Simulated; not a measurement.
**Single-point calculation, with input and output: Cu₈O (part 1 of 3)**

System: Cu₈O (9 atoms in the cell).
Method: DFT r2SCAN+U, scalar-relativistic, plane waves, PAW, Ueff = 4 eV on Cu d, spin-polarised.

The structure derives from a Materials Project entry. Figures and captions count atoms from 1; the log counts them from 0 in places.

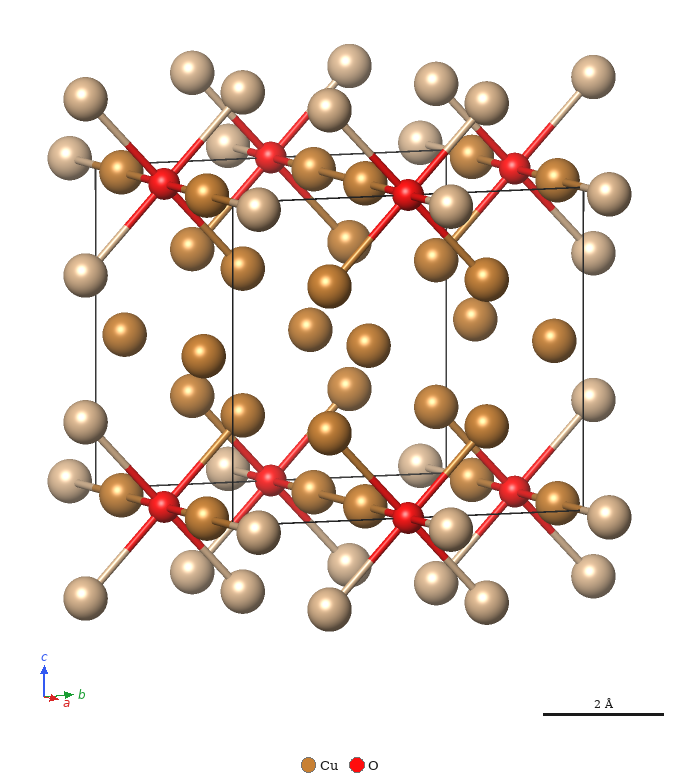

**Figure 1.** The structure as given in the input (ball-and-stick view of the cell 2 times as large as that of the calculation, set on its symmetry axes, seen slightly off an axis; neighbours outside the cell are drawn fainter). An atom can appear more than once, as a periodic image.

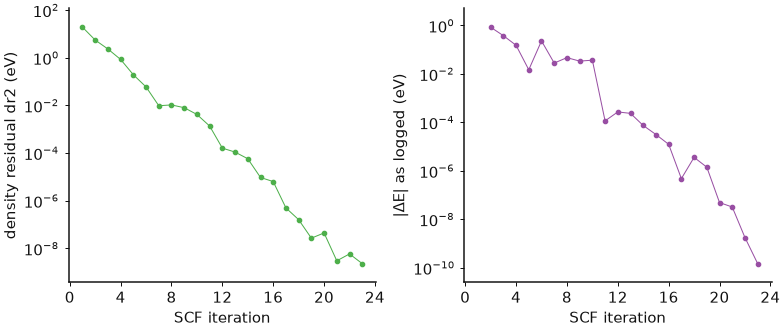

**Figure 2.** Convergence of the self-consistent field: density residual dr2 and size of the energy change against the SCF iteration. The residual falls almost steadily, with no more than small rises.

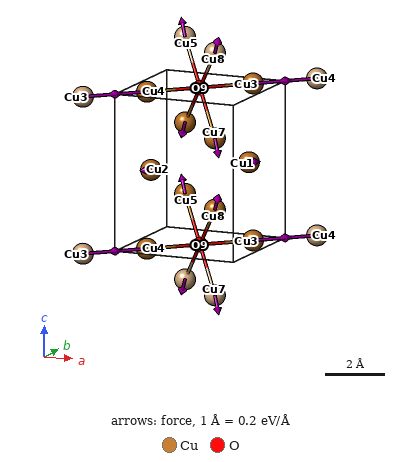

**Figure 3.** Forces on the atoms as pink arrows (ball-and-stick view of the cell of the calculation, seen slightly off an axis; neighbours outside the cell are drawn fainter; atoms are numbered from 1 in the order of the input). The largest act on Cu3, Cu4 (0.29 eV/Å); Cu5, Cu6, Cu7, Cu8 (0.15 eV/Å); Cu1, Cu2 (0.09 eV/Å). The geometry is not a stationary point of this energy.

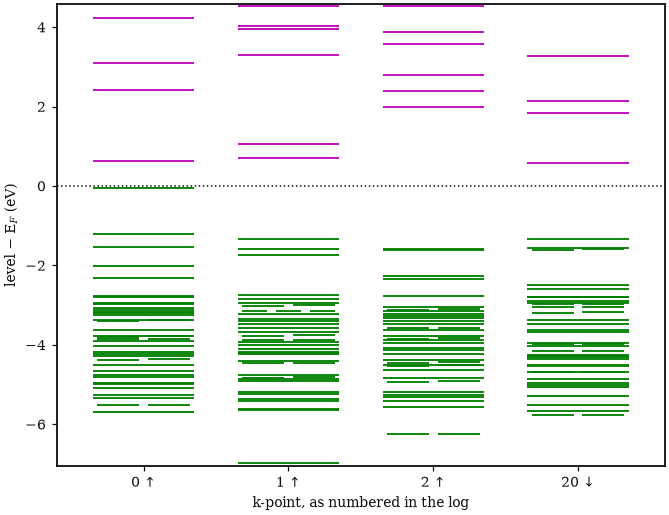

**Figure 4.** Kohn–Sham levels near the Fermi level (dotted) at the few k-points that the log prints; levels within 0.02 eV of each other stand side by side. The system is metallic on the full mesh.

The input that produced these results follows, with the program's output.

### Input file
```yaml
crystal:
  lattice:
    - [3.087784, -3.15959, 0.0]
    - [3.087784, 3.15959, 0.0]
    - [0.0, 0.0, 5.436576]
  atoms:
    - { symbol: Cu, position: [0.78791, 0.78791, 0.5], spin: 1.0 }
    - { symbol: Cu, position: [0.21209, 0.21209, 0.5], spin: 1.0 }
    - { symbol: Cu, position: [0.811801, 0.811801, 0.0], spin: 1.0 }
    - { symbol: Cu, position: [0.188199, 0.188199, 0.0], spin: 1.0 }
    - { symbol: Cu, position: [0.275838, 0.724162, 0.272837], spin: 1.0 }
    - { symbol: Cu, position: [0.275838, 0.724162, 0.727163], spin: 1.0 }
    - { symbol: Cu, position: [0.724162, 0.275838, 0.727163], spin: 1.0 }
    - { symbol: Cu, position: [0.724162, 0.275838, 0.272837], spin: 1.0 }
    - { symbol: O, position: [0.5, 0.5, 0.0] }
basis:
  ecutwfc: 500
kpoints:
  mp_grid: { grid: [4, 4, 4] }
hamiltonian:
  xc: r2scan
  hubbard: { sites: [{ species: Cu, l: d, u_eff: 4.0 }] }
scf:
  occupations: { method: gaussian, width: 0.1 }
  lower_state_search: "off"
output:
  forces: true
  stress: true
  eigenvalues: true
  populations: true
magnetization:
  spin_polarized: true
```

Run as:
```bash
dft run input.yaml --threads 2 --pin off --max-ram 5120MiB --backend cpu --events-out ev --progress --plain --runs-dir out
```

### Output
```
Cu: projections on atomic orbitals take those of the free atom [Ne] 3s2 3p6 3d10 4s1, of charge +0.00 (hamiltonian.pseudopotentials.projection_atoms); the dataset's partial waves leave at most 2.0e-6 of an orbital's norm unspanned inside its sphere
O: projections on atomic orbitals take those of the free atom [He] 2s2 2p4, of charge +0.00 (hamiltonian.pseudopotentials.projection_atoms); the dataset's partial waves leave at most 1.9e-8 of an orbital's norm unspanned inside its sphere
Engine: dft, aarch64-unknown-linux-gnu
Pseudopotentials: kind: paw
Pseudopotential: Cu, paw, valence charge 19, recommended cutoff 500 eV (meta_gga), Cu.paw
Pseudopotential: O, paw, valence charge 6, recommended cutoff 500 eV (meta_gga), O.paw
Functional definition: r2SCAN
  parameter k0 = 0.174
  parameter k1 = 0.065
  parameter a1 = 4.9479
  exchange = r2scan_x(k0 = k0, k1 = k1, a1 = a1)
  correlation = r2scan_c
Crystal: 9 atoms, lattice volume = 106.080 Å³
Basis set: ecut = 500 eV, 2667 PW (Γ), exchange–correlation on 144×144×160 points (64 copies of the dense FFT grid, shifted against one another)
Bands: 100, of which v1, the nominal top of the filled ones, is band 79 counted from 1 (78 counted from 0)
Symmetry: 8 space group operations
Space group: Cmmm (ITA 65), of the structure as read, at distance tolerance 4.7e-5 Å
Magnetic group: BNS 65.481 (UNI 579), of the structure as read, at distance tolerance 4.7e-5 Å
k-points: 21 of 64
Non-local potential: Cu, projectors of the file, l = 0: 3, l = 1: 2, l = 2: 3, l = 3: 1
Non-local potential: O, projectors of the file, l = 0: 2, l = 1: 2, l = 2: 1
PAW form: soft (Blöchl's): semilocal exchange-correlation on the pseudo side does not see the compensation charge
PAW frozen core: Cu, regenerated for the run's functional (the file was generated under x = pbe(κ = 0.804, μ = 0.2195149727645171), c = pbe(β = 0.06672455060314922))
PAW frozen core: O, regenerated for the run's functional (the file was generated under x = pbe(κ = 0.804, μ = 0.2195149727645171), c = pbe(β = 0.06672455060314922))
PAW one-centre angular grid: Cu, 590 points (default); XC on 160 Gauss nodes
PAW one-centre angular grid: O, 302 points (default); XC on 160 Gauss nodes
Initial density: superposition of atomic densities (chi_scale 0.1, normalization cell, long waves kept (reshape's long-wave potential 0.25 eV rms))
Starting moments: Σ|m| = 8 μB on 8 of 9 sites
Initial wavefunctions: pseudopotential atomic-orbital guess
Functional: x = r2scan, c = r2scan; τ floored in thin density (d = 2e-4 eV/Å³)
```

The r2SCAN+U single point behind this (9 atoms in its input) took 74 s (wall time) on 2 threads of Arm Neoverse V2, with a peak memory of 1 GiB. The host was shared, so the time is rough. The program was a development build.
